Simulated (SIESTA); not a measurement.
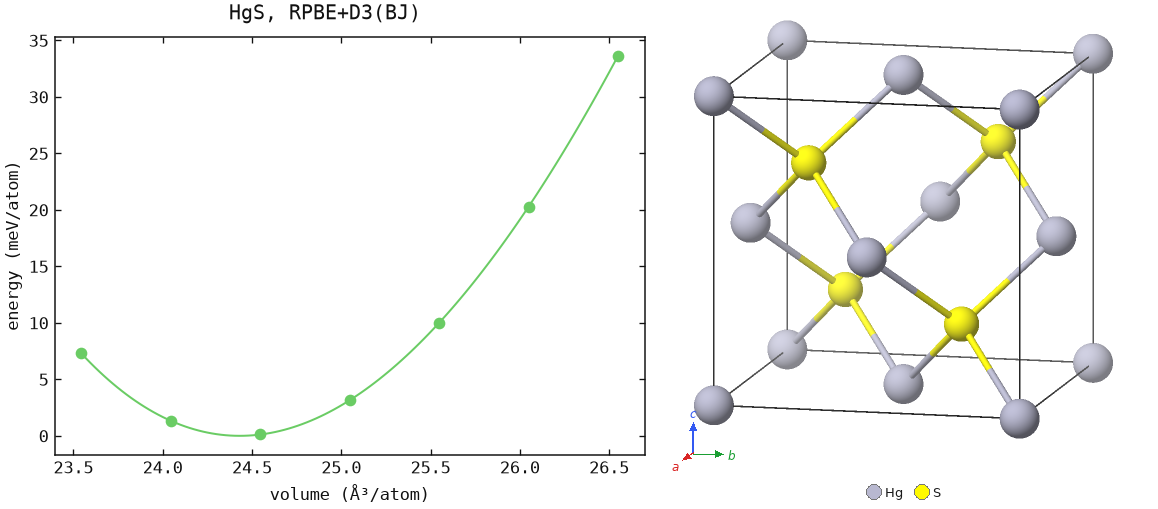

The figure shows the energy against volume for HgS, space group F-43m (No. 216). The conventional cell is drawn beside the plot.

Starting cell:
```
Hg S
1.0
     0.00000    2.92585    2.92585
     2.92585    0.00000    2.92585
     2.92585    2.92585    0.00000
Hg S
1 1
Direct
  0.00000 0.00000 0.00000
  0.75000 0.75000 0.75000
```

Computed with SIESTA 5.4.2: DFT in numerical atomic orbitals with pseudopotentials, no spin polarisation; energies at scaled volumes of the given cell, shape and fractions fixed, counted from the fit's minimum, third-order Birch-Murnaghan fit. Level: RPBE with D3(BJ).

k mesh 8×8×8; occupations Fermi–Dirac; smearing width 0.05 eV; potentials PseudoDojo 0.4 standard NC; program settings basis DZP, mesh cutoff 800 Ry.

This calculation gives: equilibrium volume 24.43 Å³/atom and bulk modulus 68.0 GPa.

Now the level changes from RPBE with D3(BJ) to PBEsol with D3(BJ). Predict the effect.

The equilibrium volume rises from 24.43 to 25.13 Å³/atom (+2.9 %) and the bulk modulus hardly changes (68.0 and 67.4 GPa).

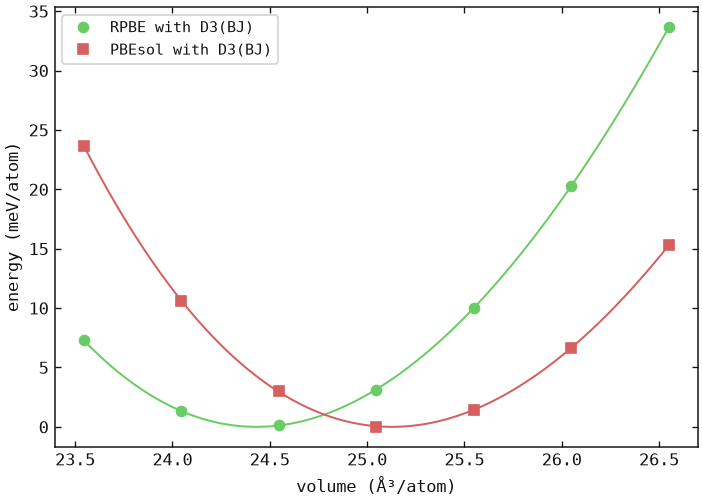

The two results together.

For both, limits of the calculation: short basis over semicore shells; spin-orbit coupling left out, heavy elements; valence orbitals made in semicore potential.

V0 and the bulk modulus come from third-order Birch–Murnaghan fits.

Wall times with 2 atoms in the input: PBEsol+D3(BJ) single point (7 runs), 19 to 23 s each on one thread of Arm Neoverse V1; RPBE+D3(BJ) equation of state, 1.7 min on one thread of Arm Neoverse V2; PBEsol+D3(BJ) equation of state, 2.4 min on one thread of Arm Neoverse V1. Each time covers all that its run computed. The hosts were shared with other jobs, which can slow a run.
